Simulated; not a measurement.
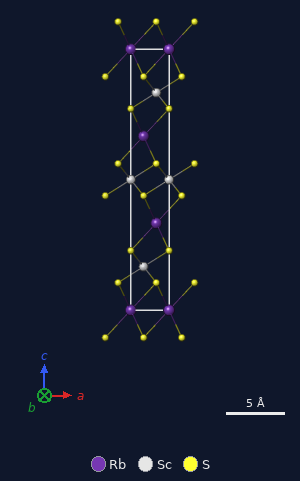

A crystal of RbScS2 (R-3m): the ratio of the cell's length along z to its lengths across, counted as 1 for the reference, is changed at fixed volume (a c/a path), with the atoms kept at their fractional coordinates. x, y and z are the Cartesian axes of the input. The picture shows the reference cell. Style: ball-and-stick. Shown: the conventional cell (3 times the calculation's cell), along the b axis. Lengths and directions refer to the drawn axes.

All numbers below come from DFT PBE, scalar-relativistic, plane waves, PAW. Set-up: plane-wave cutoff 420 eV; k-point mesh 9 × 9 × 9; occupations gaussian; smearing width 0.05 eV; no spin polarisation. Energies (free energies at the smearing named) are counted from the cell as listed in its source, which wasn't relaxed.

Input
```yaml
crystal:
  lattice:
    - [1.9149498498, 1.1055968112, 7.552]
    - [-1.9149498498, 1.1055968112, 7.552]
    - [0.0, -2.2111936225, 7.552]
  atoms:
    - { symbol: Rb, position: [0.0, 0.0, 0.0] }
    - { symbol: Sc, position: [0.5, 0.5, 0.5] }
    - { symbol: S, position: [0.22811, 0.22811, 0.22811] }
    - { symbol: S, position: [0.77189, 0.77189, 0.77189] }
basis:
  ecutwfc: 420
kpoints:
  mp_grid: { grid: [9, 9, 9] }
hamiltonian:
  xc: pbe
scf:
  occupations: { method: gaussian, width: 0.05 }
output:
  forces: true
  stress: true
  eigenvalues: true
```

> Predict the energy profile (the relative ratio: 0.80, 0.85, 0.92, 0.96, 1.00, 1.05, 1.10, 1.20, 1.30).

| axial ratio over its reference value | energy change (meV/atom) |
| --- | --- |
| 0.80 | 136 |
| 0.85 | 76 |
| 0.92 | 21 |
| 0.96 | 5 |
| 1.00 | 0 |
| 1.05 | 10 |
| 1.10 | 37 |
| 1.20 | 140 |
| 1.30 | 302 |

The lowest computed point lies at the relative ratio 1.00 (0 meV/atom). The unrelaxed reference is under a pressure of 1.4 GPa. The distortion keeps the space group R-3m. At the relative ratio 1.30 the cell of the drawing goes a 3.830 → 3.509 Å, b 3.830 → 3.509 Å, c 22.656 → 26.986 Å. The band gap on the mesh, 1.76 eV in the reference, closes at 1.30.

Timing: 9 of the runs behind this (PBE single point; inputs of 4 atoms) took 5 to 6.1 s of wall time each (median 5.3 s), on one thread (processor not recorded). The program was a development build.
